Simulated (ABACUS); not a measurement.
# Geometry relaxation of CdS (part 2 of 3)

The same run, continued: CdS (F-43m, 2 atoms in the cell); Kohn-Sham DFT of a periodic cell, r2SCAN, SG15 ONCV 1.2 PBE, no spin polarisation (ABACUS 3.10.1); cutoff 1401.39 eV, 6×6×6 k-mesh, fermi-dirac of 0.05 eV. The structure derives from an entry of the Crystallography Open Database.

Geometry of the input (Å; fractional positions):
```
0.0000  2.9165  2.9165
2.9165  0.0000  2.9165
2.9165  2.9165  0.0000
Cd 0.0000  0.0000  0.0000
S  0.7500  0.7500  0.7500
```

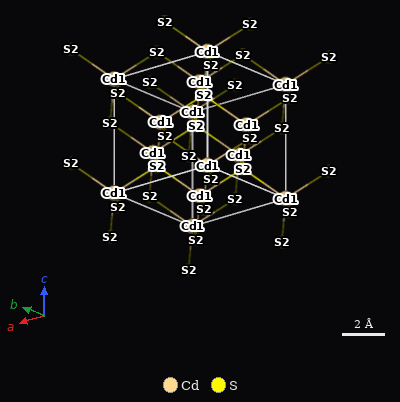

*The input geometry (ball-and-stick view of the cell 4 times as large as that of the calculation, set on its symmetry axes, seen at an oblique angle; neighbours outside the cell are drawn fainter; atoms are numbered from 1 in the order of the input).*

**What the program printed, continued**
```
 SETUP K-POINTS
                                    nspin = 1
                   Input type of k points = Monkhorst-Pack(Gamma)
                                   nkstot = 216
                       right hand lattice = 1
(for reciprocal lattice: )
                             BRAVAIS TYPE = 2
                     BRAVAIS LATTICE NAME = 02. Cubic I (body-centered)
                                    ibrav = 2
                       right hand lattice = 1
(for k-lattice: )
                             BRAVAIS TYPE = 2
                     BRAVAIS LATTICE NAME = 02. Cubic I (body-centered)
                                    ibrav = 2
                       right hand lattice = 1
                        ROTATION MATRICES = 48
                               nkstot_ibz = 16
K-POINTS REDUCTION ACCORDING TO SYMMETRY
     IBZ    DIRECT_X    DIRECT_Y    DIRECT_Z  WEIGHT  ibz2bz
       1  0.00000000  0.00000000  0.00000000  0.0046       0
       2  0.16666667  0.16666667  0.16666667  0.0370       1
       3  0.33333333  0.33333333  0.33333333  0.0370       2
       4  0.50000000  0.50000000  0.50000000  0.0185       3
       5  0.16666667  0.16666667  0.00000000  0.0278       7
       6  0.33333333  0.33333333  0.16666667  0.1111       8
       7  0.50000000  0.50000000  0.33333333  0.1111       9
       8  0.50000000  0.33333333  0.33333333  0.1111      10
       9  0.33333333  0.16666667  0.16666667  0.0556      11
      10  0.33333333  0.33333333  0.00000000  0.0278      14
      11  0.50000000  0.50000000  0.16666667  0.1111      15
      12 -0.33333333  0.33333333  0.33333333  0.0556      16
      13  0.50000000  0.50000000  0.00000000  0.0139      21
      14  0.50000000  0.33333333  0.16666667  0.1111      51
      15  0.50000000  0.33333333 -0.33333333  0.1111      52
      16  0.50000000  0.33333333 -0.16666667  0.0556      58

                               nkstot now = 16
[... K-POINTS DIRECT COORDINATES: 16 rows ...]

           k-point number in this process = 16
       minimum distributed K point number = 16
[... stars of the k points ...]

[... K-POINTS CARTESIAN COORDINATES: 16 rows ...]

[... K-POINTS DIRECT COORDINATES: 16 rows ...]

 SETUP PLANE WAVES FOR WAVE FUNCTIONS
     energy cutoff for wavefunc (unit:Ry) = 103
              fft grid for wave functions = [ 54, 54, 54 ]
                    number of plane waves = 7391
                         number of sticks = 499

 PARALLEL PW FOR WAVE FUNCTIONS
     PROC   COLUMNS(POT)             PW
        1            125           1849
        2            125           1849
        3            124           1845
        4            125           1848
 --------------- sum -------------------
        4            499           7391

 SET NONLOCAL PSEUDOPOTENTIAL PROJECTORS
 SET NONLOCAL PSEUDOPOTENTIAL PROJECTORS
 max number of nonlocal projetors among all species is 6

 -------------------------------------------
 STEP OF RELAXATION : 1
 -------------------------------------------

 SETUP SEARCHING RADIUS FOR PROGRAM TO SEARCH ADJACENT ATOMS
                  longest orb rcut (Bohr) = 7
   longest nonlocal projector rcut (Bohr) = 3.1
                     search radius (Bohr) = 20.2
              searching radius is (Bohr)) = 20.2
         searching radius unit is (Bohr)) = 7.79
                         PeriodicBoundary = 1
                        Radius(unit:lat0) = 2.59
                                   glayer = [ 5, 5, 5 ]
                             glayer_minus = [ 4, 4, 4 ]

Find the coordinate range of the input atom(unit:lat0).
                                  min_tau = [ -5.66, -5.66, -5.66 ]
                                  max_tau = [ 6.72, 6.72, 6.72 ]
                                BoxNumber = [ 9, 9, 9 ]

 SETUP EXTENDED REAL SPACE GRID FOR GRID INTEGRATION
                          real space grid = [ 54, 54, 54 ]
                 big cell numbers in grid = [ 27, 27, 27 ]
             meshcell numbers in big cell = [ 2, 2, 2 ]
                        extended fft grid = [ 30, 30, 30 ]
                dimension of extened grid = [ 88, 88, 88 ]
                            UnitCellTotal = 125
              Atom number in sub-FFT-grid = 2
    Local orbitals number in sub-FFT-grid = 39
                                ParaV.nnr = 29598
                                 init_chg = atomic

 LCAO ALGORITHM --------------- ION=   1  ELEC=   1--------------------------------

 Density error is 0.049646322238
----------------------------------------------------------
     Energy           Rydberg                 eV
----------------------------------------------------------
 E_KohnSham     -331.3373571289      -4508.0760172142
 E_Harris       -333.7993954611      -4541.5737672258
 E_Fermi        0.5577974500         7.5892236493
----------------------------------------------------------

 LCAO ALGORITHM --------------- ION=   1  ELEC=   2--------------------------------

 Density error is 0.016798485372
----------------------------------------------------------
     Energy           Rydberg                 eV
----------------------------------------------------------
 E_KohnSham     -331.3993639048      -4508.9196626811
 E_Harris       -330.5644886065      -4497.5606015040
 E_Fermi        0.6109388740         8.3122498155
----------------------------------------------------------

 LCAO ALGORITHM --------------- ION=   1  ELEC=   3--------------------------------

 Density error is 0.00796560132906
----------------------------------------------------------
     Energy           Rydberg                 eV
----------------------------------------------------------
 E_KohnSham     -331.4097826195      -4509.0614165667
 E_Harris       -331.2977745641      -4507.5374687913
 E_Fermi        0.6063413735         8.2496976128
----------------------------------------------------------

 LCAO ALGORITHM --------------- ION=   1  ELEC=   4--------------------------------

 Density error is 0.00104169937572
----------------------------------------------------------
     Energy           Rydberg                 eV
----------------------------------------------------------
 E_KohnSham     -331.4102443712      -4509.0676990202
 E_Harris       -331.3802703079      -4508.6598809675
 E_Fermi        0.6113421644         8.3177368628
----------------------------------------------------------

 LCAO ALGORITHM --------------- ION=   1  ELEC=   5--------------------------------

 Density error is 0.000331924069171
----------------------------------------------------------
     Energy           Rydberg                 eV
----------------------------------------------------------
 E_KohnSham     -331.4102515570      -4509.0677967889
 E_Harris       -331.4399224121      -4509.4714894827
 E_Fermi        0.6111939690         8.3157205621
----------------------------------------------------------

 LCAO ALGORITHM --------------- ION=   1  ELEC=   6--------------------------------

 Density error is 9.47392482379e-05
----------------------------------------------------------
     Energy           Rydberg                 eV
----------------------------------------------------------
 E_KohnSham     -331.4102522834      -4509.0678066721
 E_Harris       -331.4166335045      -4509.1546276394
 E_Fermi        0.6110273163         8.3134531360
----------------------------------------------------------

 LCAO ALGORITHM --------------- ION=   1  ELEC=   7--------------------------------

 Density error is 1.15064871454e-05
----------------------------------------------------------
     Energy           Rydberg                 eV
----------------------------------------------------------
 E_KohnSham     -331.4102523243      -4509.0678072286
 E_Harris       -331.4105152640      -4509.0713847060
 E_Fermi        0.6109670261         8.3126328449
----------------------------------------------------------

 LCAO ALGORITHM --------------- ION=   1  ELEC=   8--------------------------------

 Density error is 1.94045038957e-06
----------------------------------------------------------
     Energy           Rydberg                 eV
----------------------------------------------------------
 E_KohnSham     -331.4102523249      -4509.0678072366
 E_Harris       -331.4101364922      -4509.0662312521
 E_Fermi        0.6109629590         8.3125775092
----------------------------------------------------------

 LCAO ALGORITHM --------------- ION=   1  ELEC=   9--------------------------------

 Density error is 4.62372603654e-07
----------------------------------------------------------
     Energy           Rydberg                 eV
----------------------------------------------------------
 E_KohnSham     -331.4102523249      -4509.0678072369
 E_Harris       -331.4102691656      -4509.0680363654
 E_Fermi        0.6109642448         8.3125950034
----------------------------------------------------------

 LCAO ALGORITHM --------------- ION=   1  ELEC=  10--------------------------------

 Density error is 2.06044997622e-08
----------------------------------------------------------
     Energy           Rydberg                 eV
----------------------------------------------------------
 E_KohnSham     -331.4102523249      -4509.0678072369
 E_KS(sigma->0) -331.4102523248      -4509.0678072349
 E_Harris       -331.4102527732      -4509.0678133353
 E_band         -37.8063380475       -514.3816179600
 E_one_elec     -207.0638225135      -2817.2478358449
 E_Hartree      106.7959494998       1453.0334365177
 E_xc           -32.3299208240       -439.8711390958
 E_Ewald        -198.8124584869      -2704.9822688099
 E_entropy(-TS) -0.0000000003        -0.0000000039
 E_descf        0.0000000000         0.0000000000
 E_exx          0.0000000000         0.0000000000
 E_Fermi        0.6109639518         8.3125910177
----------------------------------------------------------

 charge density convergence is achieved
 final etot is -4509.0678072 eV
 EFERMI = 8.3125910177 eV

 STATE ENERGY(eV) AND OCCUPATIONS    NSPIN == 1
[... levels at 16 further k points ...]

 correction force for each atom along direction 1 is -0.0252785
 correction force for each atom along direction 2 is -0.0169354
 correction force for each atom along direction 3 is -0.0294376
------------------------------------------------------------------------------------------
 TOTAL-FORCE (eV/Angstrom)
------------------------------------------------------------------------------------------
                       Cd1         0.0000000000         0.0000000000         0.0000000000
                        S1         0.0000000000         0.0000000000         0.0000000000
------------------------------------------------------------------------------------------

----------------------------------------------------------------
 TOTAL-STRESS (KBAR)
----------------------------------------------------------------
        19.2717925342         0.0000000000         0.0000000000
        -0.0000000000        19.2717925342         0.0000000000
         0.0000000000         0.0000000000        19.2717925342
----------------------------------------------------------------
 TOTAL-PRESSURE: 19.271793 KBAR

 Largest gradient in force is 0.000000 eV/A.
 Threshold is 0.020000 eV/A.

 Largest gradient in stress is 19.271793 kbar.
 Threshold is 0.200000 kbar.

 Relaxation is not converged yet!
CARTESIAN COORDINATES ( UNIT =       7.794277171600 Bohr ).
    atom                   x                   y                   z     mag                  vx                  vy                  vz
tauc_Cd1            0.0000000000        0.0000000000        0.0000000000  0.0000        0.0000000000        0.0000000000        0.0000000000
tauc_S1            1.0764851689        1.0764851689        1.0764851689  0.0000        0.0000000000        0.0000000000        0.0000000000

                          Volume (Bohr^3) = 350.032128
                             Volume (A^3) = 51.869348

 Lattice vectors: (Cartesian coordinate: in unit of a_0)
            +0.000000           +0.717657           +0.717657
            +0.717657           +0.000000           +0.717657
            +0.717657           +0.717657           -0.000000
 Reciprocal vectors: (Cartesian coordinate: in unit of 2 pi/a_0)
            -0.696712           +0.696712           +0.696712
            +0.696712           -0.696712           +0.696712
            +0.696712           +0.696712           -0.696712

 -------------------------------------------
 STEP OF RELAXATION : 2
 -------------------------------------------

[... set-up of the moved cell ...]
```

Command: `OMP_NUM_THREADS=1 mpirun -np 4 abacus > log`.
